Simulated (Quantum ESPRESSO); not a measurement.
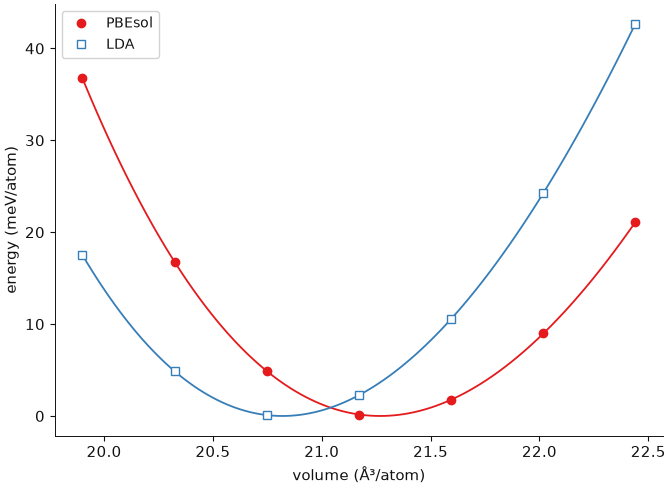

The picture above shows the energy against volume, with one curve for each functional, for TePd (space group P6_3/mmc).

Computed with Quantum ESPRESSO 7.5: plane-wave DFT, no spin polarisation; energies at scaled volumes of the given cell, shape and fractions fixed, counted from the fit's minimum, third-order Birch-Murnaghan fit. All runs: no spin polarisation.

- k mesh: 7×7×5
- occupations: Fermi–Dirac
- smearing width: 0.05 eV
- wave cutoff: 612.3 eV
- density cutoff: 4898 eV

Settings that differ: PBEsol: potentials GBRV-1.5-PBEsol; LDA: potentials GBRV-1.5-LDA.

Order the curves by fitted equilibrium volume, smallest first.

LDA 20.819, PBEsol 21.268 Å³/atom.

Order the curves by fitted bulk modulus, smallest first.

PBEsol 116.8, LDA 126.3 GPa.

Caveats: the atomic fractions, and in a volume scan the shape, are frozen while scaling, which makes layered, chain and framework solids too stiff.

Timing: 16 timed runs behind this (inputs of 4 atoms) took 26 s to 4.1 min of wall time each (median 36 s), on 2 MPI ranks of Intel Xeon at 2.7 GHz. The hosts were shared, so the times are rough.
